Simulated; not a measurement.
System: K₂LiAlH₆, space group Fm-3m, 10 atoms in the cell.

```yaml
crystal:
  lattice:
    - [0.00000, 3.88769, 3.88769]
    - [3.88769, 0.00000, 3.88769]
    - [3.88769, 3.88769, 0.00000]
  atoms:
    - { symbol: K, position: [0.75000, 0.75000, 0.75000] }
    - { symbol: K, position: [0.25000, 0.25000, 0.25000] }
    - { symbol: Li, position: [0.50000, 0.50000, 0.50000] }
    - { symbol: Al, position: [0.00000, 0.00000, 0.00000] }
    - { symbol: H, position: [0.77181, 0.22819, 0.22819] }
    - { symbol: H, position: [0.77181, 0.22819, 0.77181] }
    - { symbol: H, position: [0.22819, 0.77181, 0.77181] }
    - { symbol: H, position: [0.22819, 0.77181, 0.22819] }
    - { symbol: H, position: [0.22819, 0.22819, 0.77181] }
    - { symbol: H, position: [0.77181, 0.77181, 0.22819] }
```

Method: DFT r2SCAN, scalar-relativistic, plane waves, PAW, no spin polarisation, 6×6×6 k mesh, 500 eV cutoff, Gaussian smearing of 0.02 eV.

What will the band structure and density of states look like? The path is Γ–X–U|K–Γ–L–W–X.

The bands leave a gap. The gap along this path is 3.08 eV and indirect, from the valence-band top at X to the conduction-band bottom at Γ; the smallest direct gap is 3.57 eV, at Γ. The top valence level at X is a single band, not degenerate (spin aside). The top valence band spans 1.1 eV and the lowest conduction band 2.3 eV. The direct gaps are 6.15 eV at W, 3.57 eV at Γ and 5.05 eV at L.

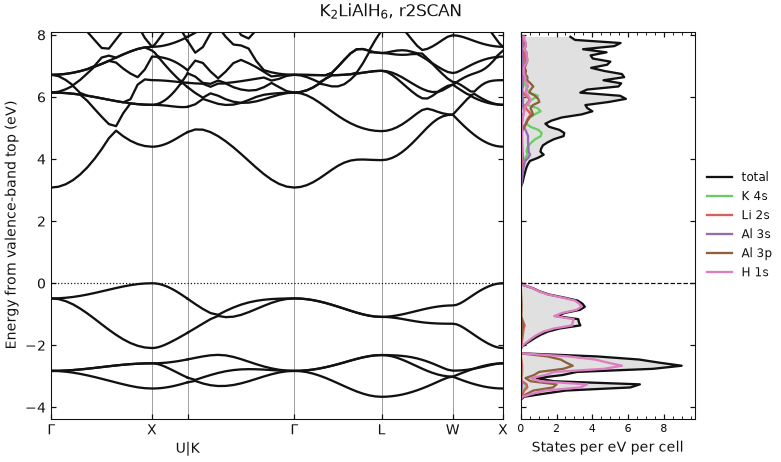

Band structure and density of states. Energies are counted from the top of the valence band. The partial curves are projected on Löwdin-orthogonalised atomic shells; they sum to less than the total at higher energies, where shells without a projector contribute.

A run of the r2SCAN single point behind this (10 atoms in its input) took 47 s of wall time on 2 threads of Arm Neoverse V1, with a peak memory of 0.8 GiB. The command was `dft run input.yaml --threads 2 --pin off --max-ram 5120MiB --backend cpu --events-out ev --progress --plain --runs-dir out`. The host was shared with other jobs. The program was a development build.
